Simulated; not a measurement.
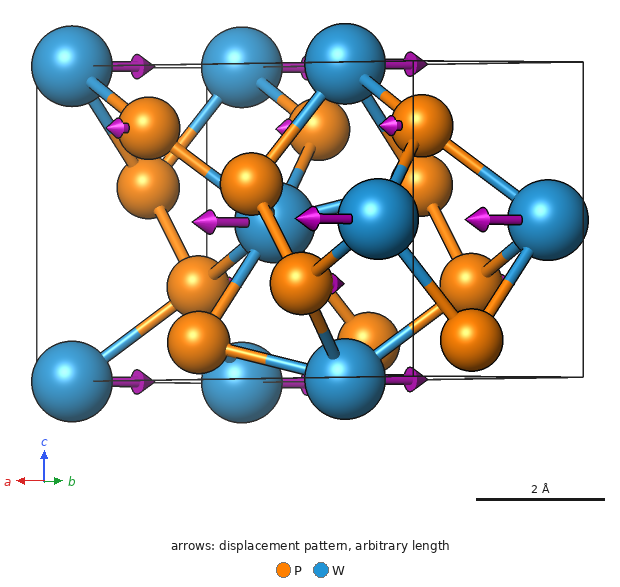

The lowest optical mode of crystalline P2W, space group Cmc2₁ (No. 36), at the zone centre. The purple arrows are the displacements of the atoms (eigenvector over the root of the mass), of arbitrary overall length and sign. A ball-and-stick model of the conventional cell (2 times the calculation's cell), seen from a free direction. Lengths and directions refer to the drawn axes.

All numbers below come from an electronic-structure code, DFT LDA, scalar-relativistic, plane waves, PAW. Set-up: plane-wave cutoff 420 eV; k-point mesh 12 × 12 × 8; occupations fermi dirac; smearing width 0.15 eV; no spin polarisation.

The frequencies depend somewhat on the k-mesh and the smearing.

Q: Is the structure stable against all modes at this point?

A: Yes: this softest mode has a real frequency, and so have all others here. That speaks for this wave vector alone: the rest of the zone wasn't checked in this run. This is the A₂ mode at 165 cm⁻¹, the lowest optical level, Raman-active by symmetry. All motion is along a; atoms of one kind move against one another, with no net shift of any sublattice; the kinetic energy is shared as W 97 %, P 3 %.

Run time: a run of the LDA phonon calculation behind this needed 5.1 min (wall time) on 2 threads of Intel Xeon 6975P-C (Granite Rapids), with a peak memory of 2.9 GiB. Launch command: `dft run input.yaml --threads 2 --pin off --max-ram 6144MiB --backend cpu --events-out ev --progress --plain --runs-dir out`. The host was shared with other jobs. The program was a development build.
